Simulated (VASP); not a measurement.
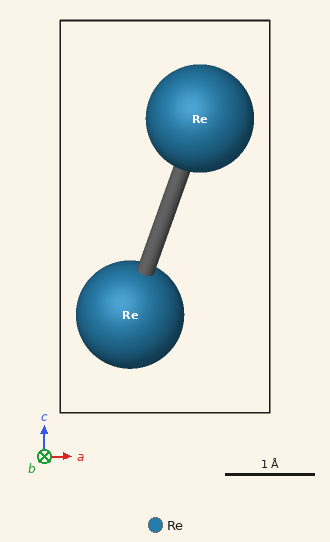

*The starting structure (ball-and-stick view of the cell of the calculation, along the b axis). An atom can appear more than once, as a periodic image.*

Near neighbours in the periodic cell (some may lie outside the picture): Re has 12 Re at 2.72 to 2.74 Å.

## Re: geometry relaxation

The run: geometry relaxation of Re (P6₃/mmc, 2 atoms in the cell). Method and program: Kohn-Sham DFT of a periodic cell, PBE with D3(BJ), VASP PAW PBE potentials, recommended, no spin polarisation (VASP 6.6.1).

The structure derives from an entry of the Crystallography Open Database.

### OSZICAR
```
N       E                     dE             d eps       ncg     rms          rms(c)
DAV:   1     0.353822529994E+02    0.35382E+02   -0.74592E+03  5245   0.173E+03
DAV:   2    -0.183800236332E+02   -0.53762E+02   -0.46124E+02  4547   0.329E+02
DAV:   3    -0.256917429188E+02   -0.73117E+01   -0.58731E+01  4916   0.291E+02
DAV:   4    -0.261312326907E+02   -0.43949E+00   -0.39580E+00  5416   0.349E+01
DAV:   5    -0.261494992302E+02   -0.18267E-01   -0.15339E-01  5153   0.386E+00    0.447E+01
DAV:   6    -0.251660957779E+02    0.98340E+00   -0.90417E-01  5527   0.305E+01    0.190E+01
DAV:   7    -0.248136328857E+02    0.35246E+00   -0.69334E-01  5646   0.256E+01    0.556E-01
DAV:   8    -0.248009911092E+02    0.12642E-01   -0.10524E-02  5839   0.124E+00    0.194E-01
DAV:   9    -0.248004041556E+02    0.58695E-03   -0.42777E-04  5539   0.208E-01    0.373E-02
DAV:  10    -0.248004184499E+02   -0.14294E-04   -0.46263E-05  5011   0.647E-02    0.499E-03
DAV:  11    -0.248004184329E+02    0.17007E-07   -0.77359E-07  4556   0.211E-02
   1 F= -.26144449E+02 E0= -.26144652E+02  d E =-.261444E+02
```

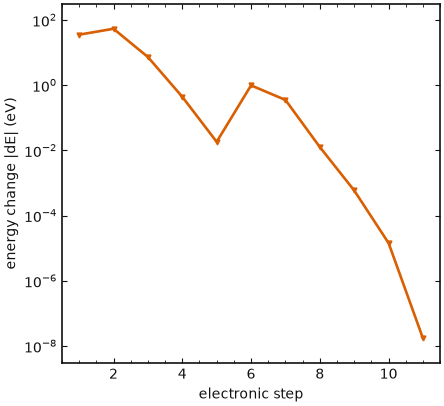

*Convergence of the self-consistent field: energy change |dE| against the electronic step.*

It takes 11 electronic steps. The density is held fixed in the first few steps, and dE rises again when its update begins.

### Parts of OUTCAR
```
EDIFF = 1E-7
   EDIFFG = -0.01
   ENCUT = 600
   GGA = PE
   IBRION = 2
   ISIF = 4
   ISMEAR = 1
   IVDW = 12
   LASPH = True
   LREAL = False
   NELM = 80
   NSW = 40
   PREC = Accurate
 IVDW          = 12
 VDW_S6        =  1.00000000  s6, scaling of the dipole-dipole dispersion
 VDW_S8        =  0.78750002  s8, scaling of the dipole-quadrupole dispersion
 VDW_A1        =  0.42890000  a1, scaling of the critical radii
 VDW_A2        =  4.44070005  a2, offset of the critical radii
 VDW_RADIUS    = 50.20216178  two-body interaction cutoff (in Angstroms)
 VDW_CNRADIUS  = 21.16708996  CN, coordination number cutoff (in Angstroms)

 ion  position               nearest neighbor table
   1  0.333  0.667  0.250-   2 2.72   2 2.72   2 2.72   2 2.72   2 2.72   2 2.72
   2  0.667  0.333  0.750-   1 2.72   1 2.72   1 2.72   1 2.72   1 2.72   1 2.72

  LATTYP: Found a hexagonal cell.
 ALAT       =     2.7353004857
 C/A-ratio  =     1.6203515016

  Lattice vectors:

 A1 = (   2.7353004857,   0.0000000000,   0.0000000000)
 A2 = (  -1.3676502429,   2.3688397077,   0.0000000000)
 A3 = (   0.0000000000,   0.0000000000,   4.4321482492)

Analysis of symmetry for initial positions (statically):
=====================================================================
 Subroutine PRICEL returns:
 Original cell was already a primitive cell.

 Routine SETGRP: Setting up the symmetry group for a
 hexagonal supercell.

 Subroutine GETGRP returns: Found 24 space group operations
 (whereof 12 operations were pure point group operations)
 out of a pool of 24 trial point group operations.

The static configuration has the point symmetry D_3d.
 The point group associated with its full space group is D_6h.

Analysis of symmetry for dynamics (positions and initial velocities):
=====================================================================
 Subroutine PRICEL returns:
 Original cell was already a primitive cell.

 Routine SETGRP: Setting up the symmetry group for a
 hexagonal supercell.

 Subroutine GETGRP returns: Found 24 space group operations
 (whereof 12 operations were pure point group operations)
 out of a pool of 24 trial point group operations.

The dynamic configuration has the point symmetry D_3d.
 The point group associated with its full space group is D_6h.

 Subroutine INISYM returns: Found 24 space group operations
 (whereof 12 operations are pure point group operations),
 and found     1 'primitive' translations

----------------------------------------------------------------------------------------

                                     Primitive cell

  volume of cell :      28.7181

  direct lattice vectors                    reciprocal lattice vectors
     2.735300486  0.000000000  0.000000000     0.365590547  0.211073801  0.000000000
    -1.367650243  2.368839708  0.000000000     0.000000000  0.422147601  0.000000000
     0.000000000  0.000000000  4.432148249     0.000000000  0.000000000  0.225624222

  length of vectors
     2.735300486  2.735300486  4.432148249     0.422147601  0.422147601  0.225624222

  position of ions in fractional coordinates (direct lattice)
     0.333333333  0.666666667  0.250000000
     0.666666667  0.333333333  0.750000000

  ion indices of the primitive-cell ions
   primitive index   ion index
                 1           1
                 2           2

----------------------------------------------------------------------------------------

 KPOINTS: k-points

Automatic generation of k-mesh.
 Grid dimensions read from file:
 generate k-points for:   15   15    8

 Generating k-lattice:

  Cartesian coordinates                     Fractional coordinates (reciprocal lattice)
     0.024372703  0.014071587  0.000000000     0.066666667  0.000000000  0.000000000
     0.000000000  0.028143173  0.000000000     0.000000000  0.066666667  0.000000000
     0.000000000  0.000000000  0.028203028     0.000000000  0.000000000  0.125000000

  Length of vectors
     0.028143173  0.028143173  0.028203028

  Shift w.r.t. Gamma in fractional coordinates (k-lattice)
     0.000000000  0.000000000  0.000000000

 Subroutine IBZKPT returns following result:
 ===========================================

 Found    135 irreducible k-points:

 Following reciprocal coordinates:
            Coordinates               Weight
  0.000000  0.000000  0.000000      1.000000
  0.066667 -0.000000  0.000000      6.000000
  0.133333  0.000000  0.000000      6.000000
  0.200000  0.000000  0.000000      6.000000
  0.266667  0.000000  0.000000      6.000000
  0.333333 -0.000000  0.000000      6.000000
  0.400000  0.000000  0.000000      6.000000
  0.466667 -0.000000  0.000000      6.000000
  0.066667  0.066667  0.000000      6.000000
  0.133333  0.066667  0.000000     12.000000
  0.200000  0.066667  0.000000     12.000000
  0.266667  0.066667  0.000000     12.000000
  0.333333  0.066667  0.000000     12.000000
  0.400000  0.066667  0.000000     12.000000
  0.466667  0.066667  0.000000      6.000000
  0.133333  0.133333  0.000000      6.000000
  0.200000  0.133333  0.000000     12.000000
  0.266667  0.133333  0.000000     12.000000
  0.333333  0.133333  0.000000     12.000000
  0.400000  0.133333  0.000000     12.000000
  0.200000  0.200000  0.000000      6.000000
  0.266667  0.200000  0.000000     12.000000
  0.333333  0.200000  0.000000     12.000000
  0.400000  0.200000  0.000000      6.000000
 [... further k-points ...]
   k-points           NKPTS =    135   k-points in BZ     NKDIM =    135   number of bands    NBANDS=     11
   number of dos      NEDOS =    301   number of ions     NIONS =      2
   total plane-waves  NPLWV =  20736
   dimension x,y,z NGX =    24 NGY =   24 NGZ =   36
   dimension x,y,z NGXF=    48 NGYF=   48 NGZF=   72
   ions per type =               2
   NGX,Y,Z   is equivalent  to a cutoff of  14.59, 14.59, 13.50 a.u.
   NGXF,Y,Z  is equivalent  to a cutoff of  29.17, 29.17, 27.01 a.u.
 SYSTEM =  unknown system
   PREC   = accura    normal or accurate (medium, high low for compatibility)
   ISTART =      0    job   : 0-new  1-cont  2-samecut
   ICHARG =      2    charge: 1-file 2-atom 10-const
   ISPIN  =      1    spin polarized calculation?
   LNONCOLLINEAR =      F non collinear calculations
   LSORBIT =      F    spin-orbit coupling
   LASPH  =      T    aspherical Exc in radial PAW
   ENCUT  =  600.0 eV  44.10 Ry    6.64 a.u.   5.46  5.46  8.85*2*pi/ulx,y,z
   NELM   =     80;   NELMIN=  2; NELMDL= -5     # of ELM steps
   EDIFF  = 0.1E-06   stopping-criterion for ELM
   LREAL  =      F    real-space projection
   EDIFFG = -.1E-01   stopping-criterion for IOM
   NSW    =     40    number of steps for IOM
   IBRION =      2    ionic relax: 0-MD 1-quasi-New 2-CG
   NFREE  =      1    steps in history (QN), initial steepest desc. (CG)
   ISIF   =      4    stress and relaxation
   ISYM   =      2    0-nonsym 1-usesym 2-fastsym
   POTIM  = 0.5000    time-step for ionic-motion
   TEBEG  =    0.0;   TEEND  =   0.0 temperature during run
   PSTRESS=    0.0 pullay stress
   NELECT =      14.0000    total number of electrons
   NUPDOWN=      -1.0000    fix difference up-down
   EMIN   =  10.00;   EMAX   =-10.00  energy-range for DOS
   EFERMI =   0.00;   METHOD = LEGACY
   ISMEAR =     1;   SIGMA  =   0.10  broadening in eV -4-tet -1-fermi 0-gaus
   EFERMI_NEDOS =   21; number of points for ismear=-14 and -15
   IALGO  =     38    algorithm
   IMIX   =      4    mixing-type and parameters
     AMIX     =   0.40;   BMIX     =  1.00
     AMIX_MAG =   1.60;   BMIX_MAG =  1.00
  volume/ion in A,a.u.               =      14.36        96.90
  Fermi-wavevector in a.u.,A,eV,Ry     =   1.288445  2.434808 22.586899  1.660090
  Thomas-Fermi vector in A             =   2.420398
   LORBIT       =      0    0 simple, 1 ext, 2 COOP (PROOUT), +10 PAW based schemes
   GGA     = PE    functional components
   LHFCALC =     F    Hartree Fock is set to
   AEXX    =    0.0000 exact exchange contribution
   IVDW    =    12    specifies the selected vdW correction
   LEPSILON=     F    determine dielectric tensor
   LRPA    =     F    only Hartree local field effects (RPA)
 conjugate gradient relaxation of ions
 non-spin polarized calculation
 Methfessel and Paxton  Order N= 1 SIGMA  =   0.10
  energy-cutoff  :      600.00
  volume of cell :       28.72
 maximum number of plane-waves:       989
 NGX is ok and might be reduce to    24
   NGX = 11   NGY = 11   NGZ = 17

 number of electron      14.0000001 magnetization

 Free energy of the ion-electron system (eV)
  ---------------------------------------------------
  ext. energy  EPLUGINS =         0.00000000
  ---------------------------------------------------
  free energy    TOTEN  =       -24.80041843 eV

  energy without entropy =      -24.80102707  energy(sigma->0) =      -24.80062131

 E-fermi :   8.1631     XC(G=0): -13.8664     alpha+bet :-15.0727

 val. band max:        8.1517719266   @ k =   0.3333   0.1333   0.3750
 cond. band min:       8.1865600301   @ k =   0.1333   0.0667   0.0000
 fundamental gap:      0.0347881035
 Fermi energy:         8.1630558765

 k-point     1 :       0.0000    0.0000    0.0000
  band No.  band energies     occupation
      1      -1.8442      2.00000
      2       1.3812      2.00000
      3       6.5045      2.00000
      4       6.5519      2.00000
      5       6.5519      2.00000
      6       7.4121      2.00000
      7       7.4121      2.00000
      8       8.4087     -0.00281
      9       8.4087     -0.00281
     10       8.8224     -0.00000
     11      11.6675      0.00000

 k-point     2 :       0.0667   -0.0000    0.0000
  band No.  band energies     occupation
      1      -1.6562      2.00000
      2       1.5588      2.00000
      3       6.0742      2.00000
      4       6.7251      2.00000
      5       6.9178      2.00000
      6       7.2778      2.00000
      7       7.5762      2.00000
      8       7.9691      2.01933
      9       8.2615     -0.04677
     10       8.4446     -0.00050
     11      11.7679      0.00000

 k-point     3 :       0.1333    0.0000    0.0000
  band No.  band energies     occupation
      1      -1.1165      2.00000
      2       2.0393      2.00000
      3       5.5411      2.00000
      4       6.7501      2.00000
      5       6.8726      2.00000
      6       7.2361      2.00000
      7       7.4387      2.00000
      8       7.8940      2.00095
      9       8.0582      2.05892
     10       8.1480      1.25097
     11      11.9990      0.00000

 k-point     4 :       0.2000    0.0000    0.0000
  band No.  band energies     occupation
      1      -0.3040      2.00000
      2       2.6074      2.00000
      3       5.1197      2.00000
      4       5.5316      2.00000
      5       6.4792      2.00000
      6       7.4386      2.00000
      7       7.7945      2.00000
      8       8.0570      2.06070
      9       8.1036      1.83522
     10       8.8252     -0.00000
     11      12.2488      0.00000

 k-point     5 :       0.2667    0.0000    0.0000
  band No.  band energies     occupation
      1       0.6299      2.00000
      2       2.8102      2.00000
      3       4.4785      2.00000
      4       5.1425      2.00000
      5       6.3340      2.00000
      6       6.9942      2.00000
      7       7.4310      2.00000
      8       9.0422     -0.00000
      9       9.1330     -0.00000
     10       9.8154     -0.00000
     11      12.4508      0.00000

 [... the levels of 18 k-points are left out ...]

 k-point    24 :       0.4000    0.2000    0.0000
  band No.  band energies     occupation
      1       2.8081      2.00000
      2       3.2533      2.00000
      3       3.2829      2.00000
      4       5.4303      2.00000
      5       5.8574      2.00000
      6       6.4414      2.00000
      7       7.8336      2.00003
      8      11.2588      0.00000
      9      12.0107      0.00000
     10      12.0196      0.00000
     11      15.0947      0.00000

 [... further k-points ...]

------------------------ aborting loop because EDIFF is reached ----------------------------------------

 Edisp (eV)   -1.34403

 E8    (eV) :    -0.6769

  FORCE on cell =-STRESS in cart. coord.  units (eV):
  Direction    XX          YY          ZZ          XY          YZ          ZX
  --------------------------------------------------------------------------------------
  -------------------------------------------------------------------------------------
  Total       1.49514     1.49514     1.50125    -0.00000     0.00000    -0.00000
  in kB      83.41397    83.41397    83.75458    -0.00000     0.00000    -0.00000
  external pressure =       83.53 kB  Pullay stress =        0.00 kB

 VOLUME and BASIS-vectors are now :
 -----------------------------------------------------------------------------
  energy-cutoff  :      600.00
  volume of cell :       28.72
      direct lattice vectors                 reciprocal lattice vectors
     2.735300486  0.000000000  0.000000000     0.365590547  0.211073801  0.000000000
    -1.367650243  2.368839708  0.000000000     0.000000000  0.422147601  0.000000000
     0.000000000  0.000000000  4.432148249     0.000000000  0.000000000  0.225624222

 POSITION                                       TOTAL-FORCE (eV/Angst)
 -----------------------------------------------------------------------------------
     -0.00000      1.57923      1.10804         0.000000     -0.000000      0.000000
      1.36765      0.78961      3.32411        -0.000000      0.000000      0.000000
 -----------------------------------------------------------------------------------
    total drift:                                0.000000     -0.000000     -0.000000

  FREE ENERGIE OF THE ION-ELECTRON SYSTEM (eV)
  ---------------------------------------------------
  free  energy   TOTEN  =       -26.1444490015 eV

  energy  without entropy=      -26.1450576378  energy(sigma->0) =      -26.14465188

 reached required accuracy - stopping structural energy minimisation
```

### CONTCAR
```
Re
   1.00000000000000
     2.7353004856999998    0.0000000000000000    0.0000000000000000
    -1.3676502428999999    2.3688397076999999    0.0000000000000000
     0.0000000000000000    0.0000000000000000    4.4321482491999999
  Re
     2
Direct
     0.3333333332999970    0.6666666667000030    0.2500000000000000
     0.6666666667000030    0.3333333332999970    0.7500000000000000

  0.00000000E+00  0.00000000E+00  0.00000000E+00
  0.00000000E+00  0.00000000E+00  0.00000000E+00
```

This output came from the following input.

### INCAR
```
ALGO = Normal
EDIFF = 1E-7
EDIFFG = -0.01
ENCUT = 600
GGA = PE
IBRION = 2
ISIF = 4
ISMEAR = 1
IVDW = 12
LASPH = True
LCHARG = False
LREAL = False
LWAVE = False
NELM = 80
NSW = 40
PREC = Accurate
SIGMA = 0.1
```

### KPOINTS
```
k-points
0
Gamma
  15 15 8
```

### POSCAR
```
Re                                      
1.0
    2.7353004857      0.0000000000      0.0000000000
   -1.3676502429      2.3688397077      0.0000000000
    0.0000000000      0.0000000000      4.4321482492
  Re            
     2
Direct
     0.3333333332999970    0.6666666667000030    0.2500000000000000
     0.6666666667000030    0.3333333332999970    0.7500000000000000
```

Launch command:
```bash
cat potpaw_PBE.64/Re/POTCAR > POTCAR
mpirun -np 1 vasp_std > vasp.out
```

### Key numbers

```json
{"quantity": "outcome", "value": "converged"}
{"quantity": "space group (tolerance 0.01 Å)", "value": "P6₃/mmc (194)"}
{"quantity": "electrons treated", "value": "14"}
{"quantity": "free energy", "value": "−26.1444 eV"}
{"quantity": "dispersion energy", "value": "−1.3440 eV"}
{"quantity": "gap on the k-point mesh", "value": "none (metallic)"}
{"quantity": "pressure", "value": "8.35 GPa"}
{"quantity": "final volume", "value": "28.72 Å³"}
{"quantity": "largest force (length of the vector)", "value": "under 0.001 eV/Å"}
{"quantity": "hardware", "value": "1 thread of Intel Xeon (Granite Rapids), 64 GiB of memory available, shared host"}
{"quantity": "wall time", "value": "25 s"}
{"quantity": "peak memory", "value": "0.2 GiB"}
```

Spin–orbit coupling is left out, which matters for Re. The cell is under a pressure of 8.4 GPa at this level, so it is not at its volume of zero pressure.
